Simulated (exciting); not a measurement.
## Re: 7 runs along one coordinate

System: Re (Fm-3m, 1 atom in the cell).
Method: Kohn-Sham DFT of a periodic cell, PBE, all-electron LAPW+lo, shipped species files, no spin polarisation (exciting sodium).

The 7 runs differ only in the geometry, by an even scaling of the cell at fixed fractional positions. The structure derives from an entry of the Crystallography Open Database.

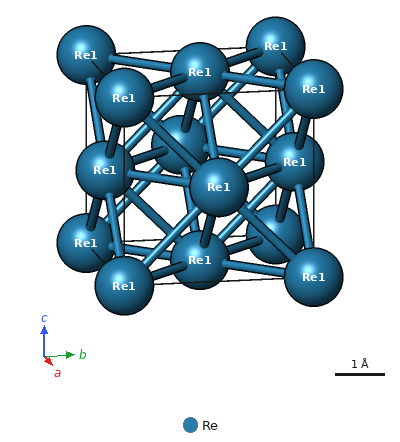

Figure 1. The structure of run 4 (ball-and-stick view of the cell 4 times as large as that of the calculation, set on its symmetry axes, seen slightly off an axis; atoms are numbered from 1 in the order of the input).

**Input of run 4**
```
<input>
  <title>Re</title>
  <structure speciespath="./" tshift="false">
    <crystal scale="1">
      <basevect>0.000000000000 3.732209096136 3.732209096136</basevect>
      <basevect>3.732209096136 0.000000000000 3.732209096136</basevect>
      <basevect>3.732209096136 3.732209096136 0.000000000000</basevect>
    </crystal>
    <species speciesfile="Re.xml" rmt="2.3">
      <atom coord="0.000000000000 0.000000000000 0.000000000000"/>
    </species>
  </structure>
  <groundstate do="fromscratch" ngridk="12 12 12" rgkmax="9" gmaxvr="14" lmaxapw="10" lmaxmat="10" lmaxvr="8" xctype="GGA_PBE" stype="Fermi Dirac" swidth="0.00183747" nempty="12" ValenceRelativity="iora*" epsengy="1e-05" epspot="1e-05" maxscl="60" tforce="true" outputlevel="normal"/>
</input>
```

Command:
```bash
OMP_NUM_THREADS=1 exciting_smp
```

Run 2 has the same physical settings and fractional positions; its lattice vectors (Å) are:
```
   0.000000    1.948308    1.948308
   1.948308    0.000000    1.948308
   1.948308    1.948308    0.000000
```

**Results, with one run withheld**

```tsv
run	volume per atom (Å³)	free energy per atom, from the lowest run given (meV)
1	14.483	23.75
2	14.791	?
3	15.099	0.00
4	15.407	9.98
5	15.716	32.69
6	16.024	66.14
7	16.332	109.56
```

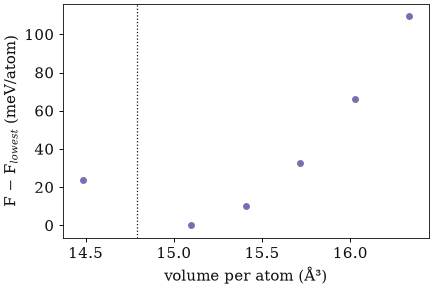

Figure 2. Free energy per atom of the runs given; the dotted line marks run 2.

What should run 2 give?

A cubic polynomial in V^(−2/3) (the Birch–Murnaghan form), fitted to the 6 runs given, misses them by at most 0.07 meV per atom. With x = V^(−2/3) − 0.16093 Å⁻², it reads F = 14.914 − 9283.8 x + 1.3947e+06 x² + 3.6357e+06 x³ (meV per atom). At run 2 it gives 3.96 meV per atom, and the run itself gives 4.06. The fit has its minimum at 15.027 Å³ per atom, where V d²F/dV² gives 366 GPa: the bulk modulus at this level, since symmetry fixes the shape and the positions.

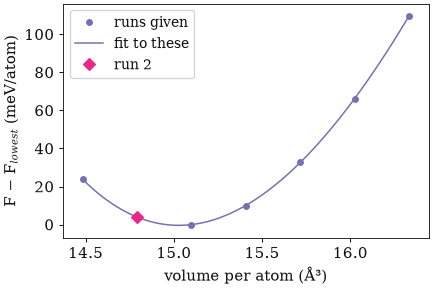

Figure 3. The fit and the withheld run.

**Some lines of the output (run 2)**
```
[...]
 Fermi energy                               :         0.59360622
 DOS at Fermi energy (states/Ha/cell)       :        17.32430739
 Absolute change in total energy   (target) :  0.308244E-03  ( 0.100000E-04)
 Total energy                               :    -16718.01998012
 Fermi energy                               :         0.59360618
 DOS at Fermi energy (states/Ha/cell)       :        17.32430965
 Absolute change in total energy   (target) :  0.816283E-05  ( 0.100000E-04)
 Total energy                               :    -16718.01998820
 Fermi energy                               :         0.59360619
 DOS at Fermi energy (states/Ha/cell)       :        17.32429552
 Absolute change in total energy   (target) :  0.808208E-05  ( 0.100000E-04)
 Total energy                               :    -16718.01998676
 Fermi energy                               :         0.59360620
 DOS at Fermi energy (states/Ha/cell)       :        17.32429453
```

Notes: Spin–orbit coupling is left out, which matters for Re.

Wall times: PBE equation of state (6 runs), 22 to 27 s each; PBE single point, 25 s. They ran on one thread of Intel Xeon Platinum 8559C (Emerald Rapids). This isn't a like-for-like benchmark. The hosts were shared with other jobs, which can slow a run.
